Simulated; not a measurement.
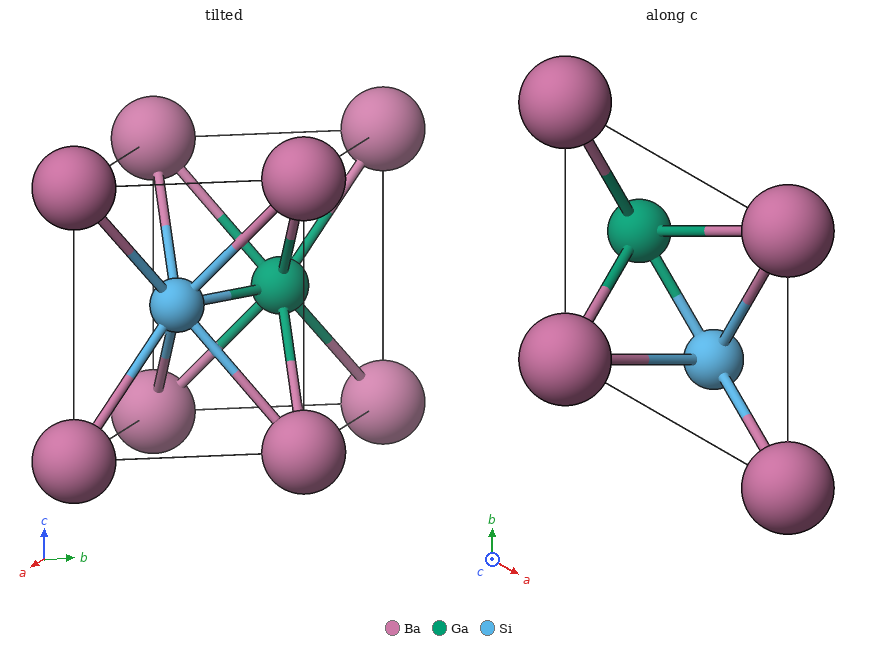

The crystal in a ball-and-stick representation, seen slightly off an axis and along the c axis. The parallelepiped is the conventional unit cell. Cell: a = 4.27 Å, b = 4.27 Å, c = 5.14 Å, α = 90.00°, β = 90.00°, γ = 120.00°.

The initial geometry was a structure listed in the Materials Project. Earlier steps of the study may have refined or changed the cell and positions. The program was used for an electronic-structure calculation on it.

### Explain the picture.

Its composition is BaGaSi. The lattice is primitive hexagonal and the space group P-6m2 (No. 187). The cell comprises 1 formula unit: 1 Ba, 1 Ga, 1 Si. Each Ba atom is coordinated by six Ga and six Si (about 3.6 Å to Ga, 3.6 Å to Si). Each Ga has six Ba and three Si (about 3.6 Å to Ba, 2.5 Å to Si). Each Si has six Ba and three Ga (about 3.6 Å to Ba, 2.5 Å to Ga). With all bonds counted the structure is a three-dimensional framework. Leaving out the bonds to Ba, what remains is GaSi layers parallel to (001).

Results below were computed with DFT PBE, scalar-relativistic, plane waves, PAW; the settings were 420 eV cutoff, 12×12×8 k-points, Gaussian smearing of 0.1 eV, no spin polarisation.

### Classify it as metallic or gapped, with the value.

No gap: in this calculation bands cross the Fermi level.

### What are the atomic charges by Bader's partition?

Ba +1.10 e; Ga -0.34 e; Si -0.77 e.

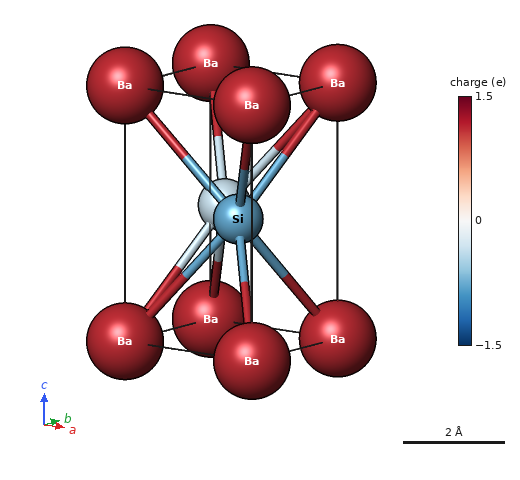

The atoms coloured by those charges. The run's cell of 3 atoms is drawn.

### Has the structure come to rest?

Yes. All forces vanish to within 0.01 eV/Å. The pressure is 0.0 GPa, close to zero.

Timing: the PBE single point behind this (3 atoms in its input) took 74 s of wall time on one thread (processor not recorded). The program was a development build.
